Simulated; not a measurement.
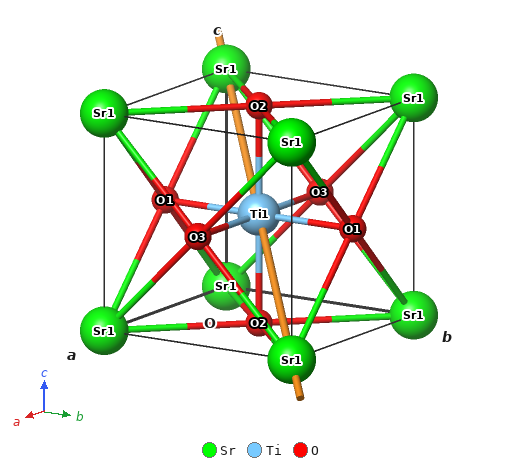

The coloured rod is the axis of a symmetry operation of the crystal. Crystal: SrTiO₃, the input geometry of an electronic-structure calculation (not necessarily at equilibrium). Symmetry computed with spglib at a tolerance of 0.002 Å; standard conventional cell.

a = 3.907 Å, b = 3.907 Å, c = 3.907 Å, α = 90.00°, β = 90.00°, γ = 90.00°.

```
atom       x       y       z
 Sr1  0.0000  0.0000  0.0000
 Ti1  0.5000  0.5000  0.5000
  O1  0.5000  0.0000  0.5000
  O2  0.5000  0.5000  0.0000
  O3  0.0000  0.5000  0.5000
```

Take the operation x, y, z → y, −z+1, −x+1.

**What kind of operation is it, and where does it lie?**

It is a 3-fold rotation, about the line along [−1 −1 1] through (1/2, 1/2, 1/2).

**Onto which atom does it carry each atom (up to whole multiples of a, b and c)?**

Sr1 → Sr1, Ti1 → Ti1, O1 → O3, O2 → O1, O3 → O2.

The PBE single point behind this (5 atoms in its input) took 0.86 s on 4 threads of Arm Neoverse V1, with a peak memory of 0.34 GiB. The host was shared, so the time is rough. The program was a development build.
